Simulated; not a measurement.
Input file:

```
crystal:
  lattice:
    - [1.3240785447, -4.4240607656, 0.0]
    - [1.3240785447, 4.4240607656, 0.0]
    - [0.0, 0.0, 6.9769523763]
  atoms:
    - { symbol: Al, position: [0.0, 0.0, 0.5] }
    - { symbol: Al, position: [0.2455729542, 0.7544270458, 0.75] }
    - { symbol: Al, position: [0.7544270458, 0.2455729542, 0.25] }
    - { symbol: Al, position: [0.0, 0.0, 0.0] }
    - { symbol: O, position: [0.6343510086, 0.3656489914, 0.9218384012] }
    - { symbol: O, position: [0.8930324872, 0.1069675128, 0.75] }
    - { symbol: O, position: [0.3656489914, 0.6343510086, 0.0781615988] }
    - { symbol: O, position: [0.3656489914, 0.6343510086, 0.4218384012] }
    - { symbol: O, position: [0.1069675128, 0.8930324872, 0.25] }
    - { symbol: O, position: [0.6343510086, 0.3656489914, 0.5781615988] }
basis:
  ecutwfc: 500
kpoints:
  mp_grid: { grid: [8, 8, 4] }
hamiltonian:
  xc: r2scan
scf:
  occupations: { method: gaussian, width: 0.05 }
output:
  forces: true
  stress: true
  eigenvalues: true
  write_density: true
  write_potential: true
  elf: true
  volumetric_format: npy
```

Command:

```sh
dft run input.yaml --threads 2 --pin off --max-ram 5120MiB --backend cpu --events-out ev --progress --plain --runs-dir out
```

Below, planes, directions and counts refer to the conventional cell (a = 2.65 Å, b = 8.85 Å, c = 6.98 Å, α = 90.00°, β = 90.00°, γ = 90.00°).

Space group Cmcm; a cell that goes back to a database of computed crystals (as listed there, or changed since), not necessarily the ambient phase.

Method: DFT r2SCAN, scalar-relativistic, plane waves, PAW.

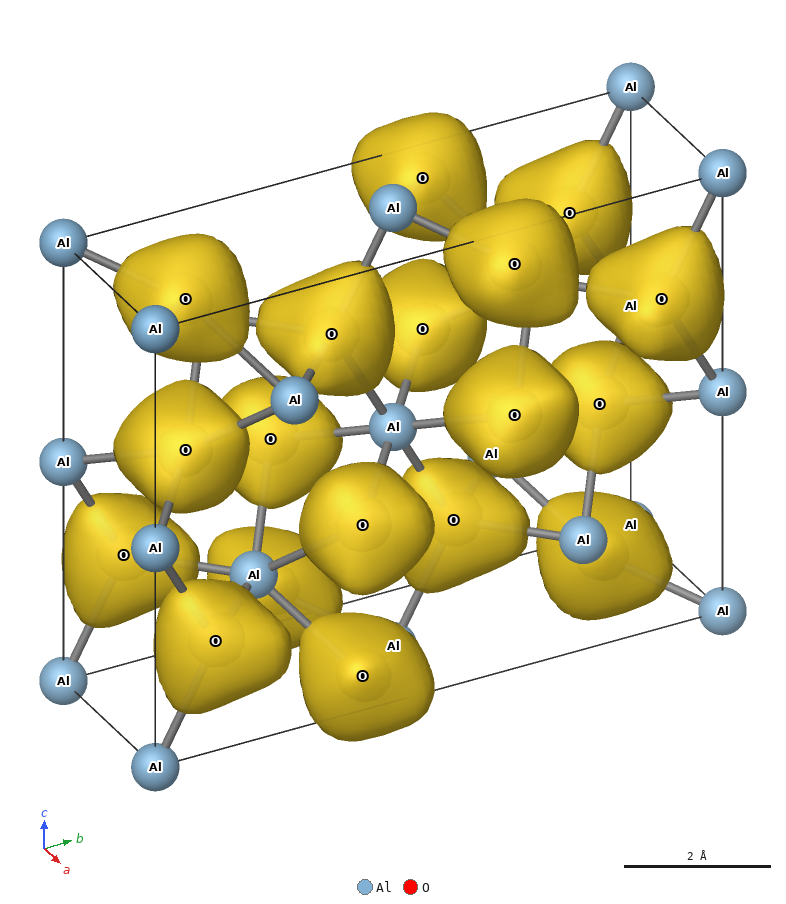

Al$_{2}$O$_{3}$. Isosurface of the ELF at 0.7 (yellow), seen at an oblique angle. Core shells and regions of very low density are left out. Sticks mark near contacts.

In a PAW calculation such maps are meaningful between the atoms, not at the nuclei.

Identify the bonds, lone pairs and shells in this picture.

Answer. The ELF exceeds this value in twelve regions on O in which the atom's valence shell and bonds are merged, counted in one cell of 20 atoms. Any copies at cell faces, edges or corners count once. Along the contacts the grid gives the following. Al–O (1.86 Å): the ELF peaks at about 0.85 in the valence shell of O, 0.7 Å from its nucleus, and is about 0.85 at the midpoint. Al–O (1.98 Å): the ELF peaks at about 0.85 in the valence shell of O, 0.7 Å from its nucleus, and is about 0.80 at the midpoint.

The r2SCAN single point behind this (10 atoms in its input) took 11 s of wall time on 2 threads of Intel Xeon Platinum 8124M (Skylake/Cascade Lake), with a peak memory of 0.77 GiB. The host was shared, so the time is rough. The program was a development build.
